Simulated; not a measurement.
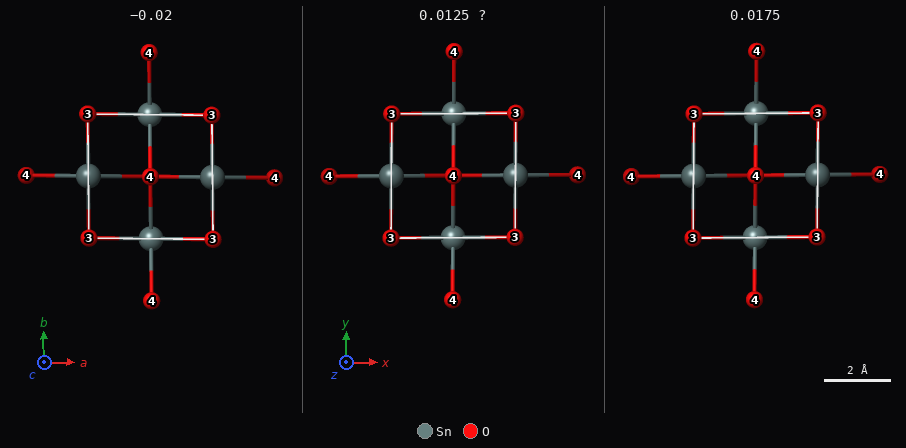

Energy scan for a crystal of SnO (P4/nmm), in which the cell is strained in shear in the xy plane, with the atoms kept at their fractional coordinates. x, y and z are the Cartesian axes of the input. A ball-and-stick model of the cell of the calculation, seen along the c axis.

Theory: DFT PBE, scalar-relativistic, plane waves, PAW. Settings: plane-wave cutoff 420 eV; k-point mesh 12 × 12 × 10; occupations gaussian; smearing width 0.15 eV; no spin polarisation. Energies (free energies at the smearing named) are counted from the cell as listed in its source, which wasn't relaxed.

```json
{"engineering shear strain": "−0.0200", "E − E(ref) (meV/atom)": "1.88"}
{"engineering shear strain": "−0.0100", "E − E(ref) (meV/atom)": "0.47"}
{"engineering shear strain": "0.0000", "E − E(ref) (meV/atom)": "0.00"}
{"engineering shear strain": "0.0025", "E − E(ref) (meV/atom)": "0.03"}
{"engineering shear strain": "0.0050", "E − E(ref) (meV/atom)": "0.12"}
{"engineering shear strain": "0.0075", "E − E(ref) (meV/atom)": "0.26"}
{"engineering shear strain": "0.0125", "E − E(ref) (meV/atom)": "?"}
{"engineering shear strain": "0.0150", "E − E(ref) (meV/atom)": "1.06"}
{"engineering shear strain": "0.0175", "E − E(ref) (meV/atom)": "1.44"}
```

**Estimate the missing energy from the other rows, and compare with the calculation.**

A straight line between the two neighbours gives 0.79 meV/atom. A cubic through the four nearest rows (0.0050, 0.0075, 0.0150, 0.0175) gives, with Lagrange weights, (−0.2000)(0.12) + (0.5000)(0.26) + (1.0000)(1.06) + (−0.3000)(1.44) = 0.73 meV/atom. The calculation gives 0.73 meV/atom, so the cubic is right to the digits shown and the straight line 0.06 meV/atom too high, as the curve bends upwards here.

The whole profile:

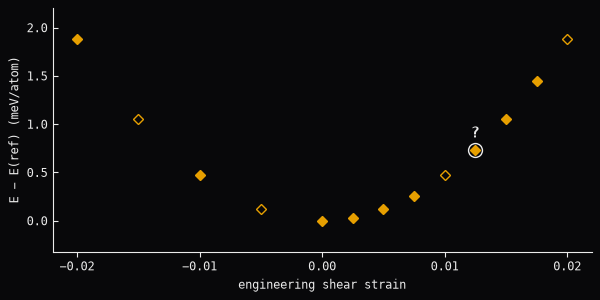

Limits of the set-up: without a dispersion correction the spacing of layers or molecules that only dispersion holds together is unreliable.

Run times: 9 of the runs behind this (PBE single point; inputs of 4 atoms) needed 9.9 to 15 s of wall time each (median 11 s), on one thread of Intel Xeon 6975P-C (Granite Rapids). Launch command: `dft run input.yaml --threads 1 --pin off --max-ram 2560MiB --backend cpu --events-out ev --progress --plain --runs-dir out`. The hosts were shared, and the program was a development build.
